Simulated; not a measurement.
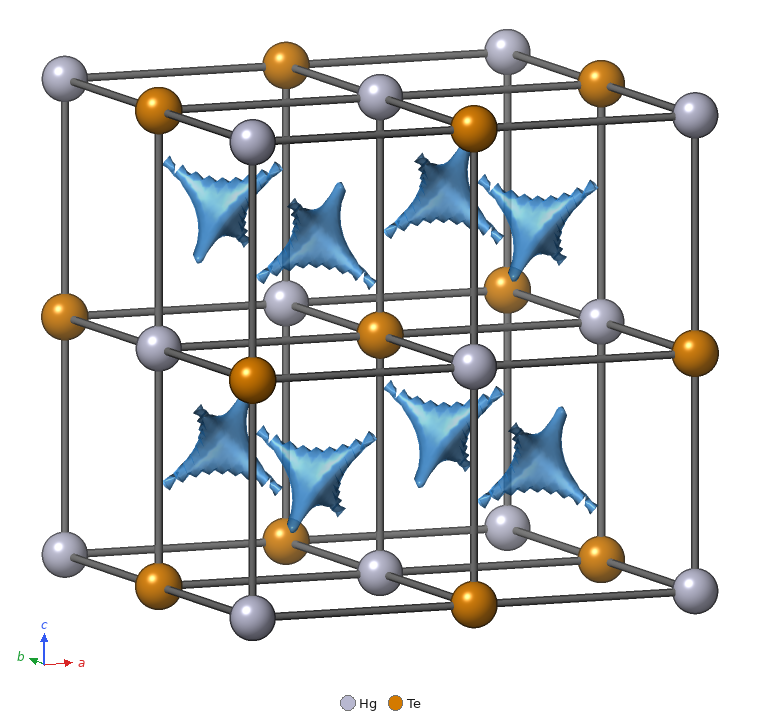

The blue surface encloses the points that the centre of a probe sphere of radius 0.35 Å can occupy in HgTe (Fm-3m), computed on a grid of about 0.13 Å (1×1×1 cells shown, view slightly off an axis; pale faces close the region where the box cuts it).

Hard-sphere model; Shannon crystal radii (six-coordinate where tabulated): Hg 1.16 Å, Te 2.07 Å.

Origin of the cell: the input geometry of an electronic-structure calculation (not necessarily at equilibrium).

```xyz
8
Lattice="6.1542 0.0000 0.0000 0.0000 6.1542 0.0000 0.0000 0.0000 6.1542" Properties=species:S:1:pos:R:3 pbc="T T T"
Hg    0.0000    0.0000    0.0000
Te    3.0771    0.0000    0.0000
Hg    0.0000    3.0771    3.0771
Te    3.0771    3.0771    3.0771
Hg    3.0771    0.0000    3.0771
Te    0.0000    0.0000    3.0771
Hg    3.0771    3.0771    0.0000
Te    0.0000    3.0771    0.0000
```

### Describe the connectivity of the accessible space.

They are isolated pockets that do not connect across cells.

### What share of the cell can the probe's centre reach?

About 1.3 % of the volume (3.1 Å³ of 233.1 Å³).

### Give the largest included and the largest free sphere.

The largest sphere that fits anywhere has a diameter of 1.19 Å; the largest that can travel through the crystal, about 0.5 Å.

### How does the connectivity change as the probe shrinks?

Below a radius of about 0.24 Å the space forms a three-dimensional network. These are grid estimates, good to about 0.05 Å.

Run time: the PBEsol single point behind this (2 atoms in its input) needed 10 s of wall time on one thread (processor not recorded). Launch command: `dft run input.yaml --threads 1 --pin off --max-ram 1228MiB --backend cpu --events-out ev --progress --plain --runs-dir out`. The program was a development build.
